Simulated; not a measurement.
# TiSi2: what the fields show

Input file:

```
crystal:
  lattice:
    - [0.0, 4.1351811254, 4.2795976059]
    - [2.4038689114, 0.0, 4.2795976059]
    - [2.4038689114, 4.1351811254, 0.0]
  atoms:
    - { symbol: Ti, position: [0.75, 0.75, 0.75] }
    - { symbol: Ti, position: [0.5, 0.5, 0.5] }
    - { symbol: Si, position: [0.0838116185, 0.4359185565, 0.0838116185] }
    - { symbol: Si, position: [0.4131755411, 0.0868244589, 0.4131755411] }
    - { symbol: Si, position: [0.1631755411, 0.8368244589, 0.1631755411] }
    - { symbol: Si, position: [0.8368244589, 0.1631755411, 0.8368244589] }
basis:
  ecutwfc: 420
kpoints:
  mp_grid: { grid: [14, 14, 14] }
hamiltonian:
  xc: pbe
scf:
  occupations: { method: gaussian, width: 0.15 }
output:
  forces: true
  stress: true
  eigenvalues: true
  write_density: true
  write_potential: true
  elf: true
  volumetric_format: npy
```

Launched as:

```sh
dft run input.yaml --threads 1 --pin off --max-ram 2560MiB --backend cpu --events-out ev --progress --plain --runs-dir out
```

Below, planes, directions and counts refer to the conventional cell (a = 4.78 Å, b = 4.78 Å, c = 4.91 Å, α = 104.25°, β = 104.25°, γ = 119.66°).

Space group P1; changed on purpose from its base cell (atom 3 (Si) moved -0.100 A towards its neighbour atom 5 (Si) at 2.534 A); not relaxed (largest force 0.8 eV/Å); computed without spin polarisation.

Level of theory: DFT PBE, scalar-relativistic, plane waves, PAW.

Core electrons are frozen (PAW), and the valence fields are smoothed inside the atomic spheres.

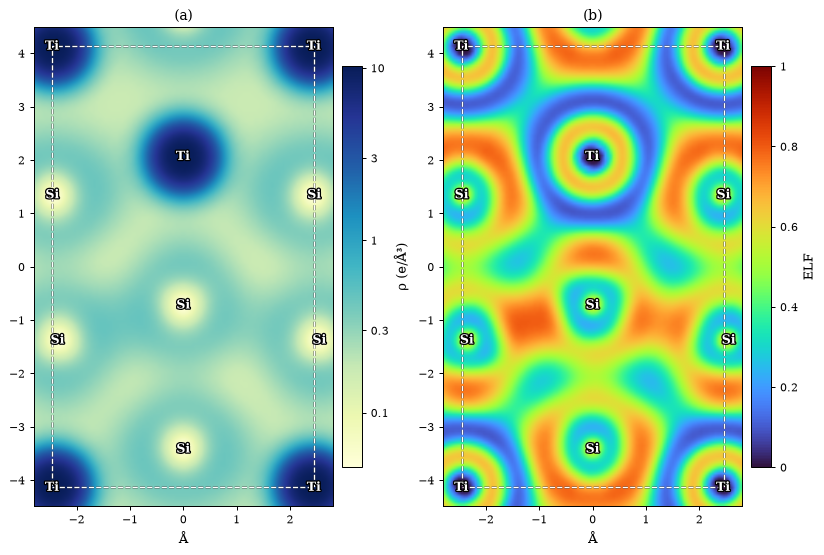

Figure 1. (a) valence pseudo-density; (b) ELF on the (110) plane of the conventional cell.

> Read the bonding off the picture.

The plane passes through Ti and Si nuclei.
Si–Si (2.45 Å): ρ at the midpoint is about 0.44 e/Å³; the ELF peaks at about 0.80 between the atoms.
Ti–Si (2.56 Å): the density is about 0.33 e/Å³ at the midpoint; the ELF peaks at about 0.75 in the valence shell of Si, 0.9 Å from its nucleus, and is about 0.40 at the midpoint.
Ti–Si (2.79 Å): ρ at the midpoint is about 0.24 e/Å³; the ELF peaks at about 0.75 in the valence shell of Si, 0.9 Å from its nucleus, and is about 0.40 at the midpoint.
Between the atoms the lowest density in this plane is 0.17 e/Å³.
The features right at Ti lie inside the PAW spheres, where the map follows smoothed inner orbitals and isn't to be read closely.

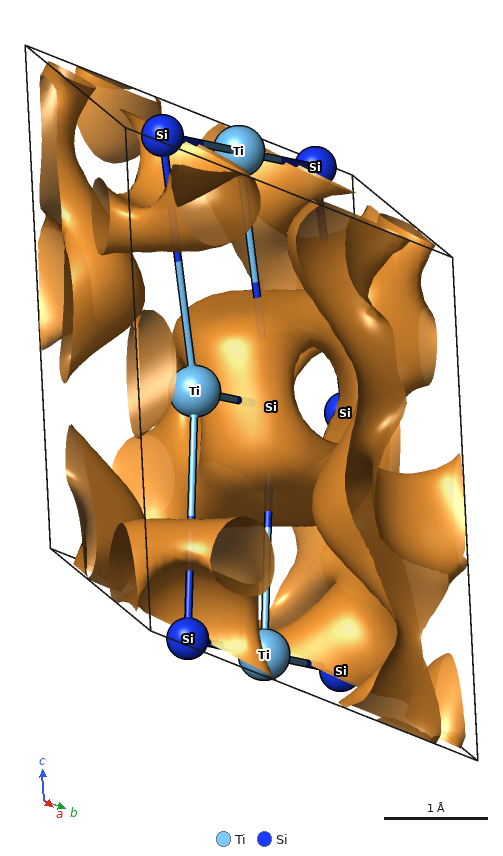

Figure 2. Isosurface of the electron localisation function at 0.65 (orange), seen slightly off an axis. Only the valence region is drawn (cores and ρ < 0.01 e/Å³ removed). Sticks mark near contacts.

> Describe the localisation domains.

The ELF exceeds this value in channels that run through the cell in one direction, counted in one cell of 6 atoms. Regions shared between cells count once. Profiles from the grid: Ti–Si (2.50 Å): the ELF peaks at about 0.75 in the valence shell of Si, 0.9 Å from its nucleus, and is about 0.40 at the midpoint.

> Metal or insulator at this level of theory?

It has no gap at the Fermi level at this level of theory.

The PBE single point behind this (6 atoms in its input) took 1.8 min of wall time on one thread of AMD EPYC 9R45 (Zen 5), with a peak memory of 2.4 GiB. The host was shared with other jobs. The program was a development build.
